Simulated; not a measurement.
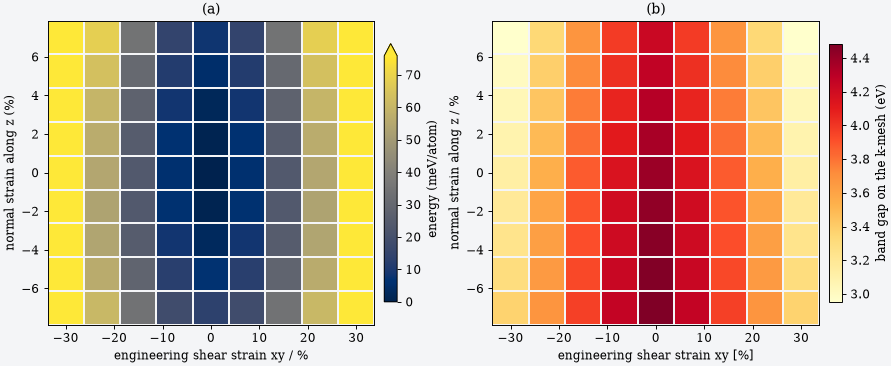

NaH (Fm-3m, No. 225; 2 atoms in the cell). The energy is mapped over two homogeneous strains (x, y and z along the cube axes). Coordinates scanned: (1) engineering shear strain xy; (2) normal strain along z. Nothing is relaxed (symmetry fixes all fractional coordinates). The scan uses a 9 × 9 grid; 45 points were computed and 36 follow by symmetry. Points are written as (first, second). All energies are given in meV/atom relative to the lowest grid point. Computed with DFT r2SCAN, scalar-relativistic, plane waves, PAW. Settings: cutoff 520 eV, k-mesh 8×8×8, fermi-dirac smearing 0.2 eV, no spin polarisation.

Panel (a) is the energy; panel (b) is the computed band gap on the k-mesh, in eV.

The picture shows one coloured cell a grid point, one colour for all values above the top of the scale.

How does the band gap on the k-mesh vary over the map, and what is it at the lowest grid point?

Answer. It runs from 2.95 eV at (−30.0 %, 7.00 %) to 4.49 eV at (0.0 %, −7.00 %). At the lowest grid point, (0.0 %, 0.00 %), it is 4.40 eV.

The run behind this (2 atoms in its input) needed 2.2 min on one thread of Arm Neoverse V2. The command was `dft run input.yaml --threads 1 --pin off --max-ram 2048MiB --backend cpu --events-out ev --progress --plain --runs-dir out`. The host was shared, so the time is rough. The program was a development build.
